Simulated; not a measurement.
System: Sr, space group P6_3/mmc (No. 194).

Starting cell:
```
CELL_PARAMETERS angstrom
4.31000 0.00000 0.00000
-2.15500 3.73257 0.00000
0.00000 0.00000 7.05000
ATOMIC_POSITIONS crystal
Sr 0.33333 0.66667 0.25000
Sr 0.66667 0.33333 0.75000
```

Method: homogeneous strain of a crystal along one Voigt pattern with engineering shear, fractional coordinates fixed, by plane-wave density functional theory with PAW datasets, free energies less that of the undisturbed cell; scalar-relativistic. Level: r2SCAN, no spin polarisation.

wave cutoff 500 eV; k mesh 12×12×8; occupations Gaussian; smearing width 0.15 eV; k shift (0, 0, 0) (mesh steps); start as given; strain pattern (1, 1, 0, 0, 0, 0) (xx yy zz yz xz xy with engineering shear).

Describe the result: the energy change and tensile stress summed over the strain pattern against strain. The strain takes the values −0.0600, −0.0450, −0.0300, −0.0150, 0.0000, 0.0150, 0.0300, 0.0450, 0.0525, 0.0600.

The energy rises on both sides of the starting structure, which is therefore the lowest of these points. The energy change is 45.31 meV/atom at strain −0.0600 and 32.42 meV/atom at 0.0600; the lowest computed point is at strain 0.0000 (0.00 meV/atom). The tensile stress summed over the strain pattern rises from −4.736 GPa at strain −0.0600 to 2.767 GPa at 0.0600, and changes sign near 0.001. The slope of tensile stress is 60.5 GPa.

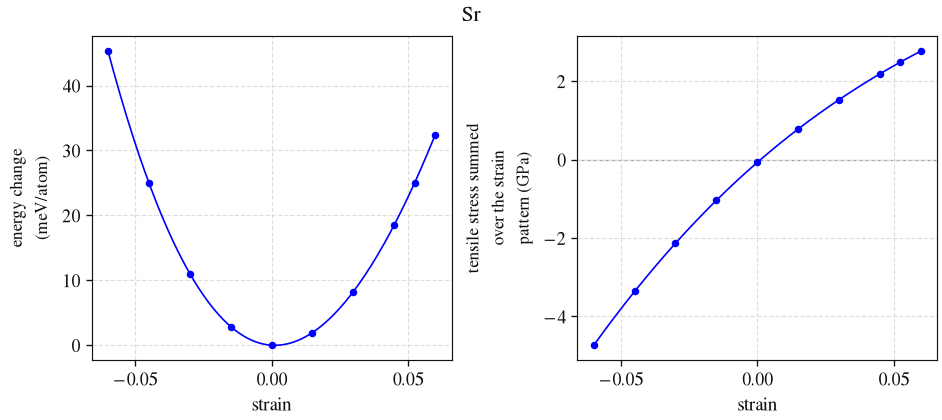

Caveats: reference crystal is not relaxed.

Timing: 10 of the runs behind this (r2SCAN single point; inputs of 2 atoms) took 15 to 21 s of wall time each (median 18 s), on one thread of Arm Neoverse V2. Launch command: `dft run input.yaml --threads 1 --pin off --max-ram 2560MiB --backend cpu --events-out ev --progress --plain --runs-dir out`. The hosts were shared, and the program was a development build.
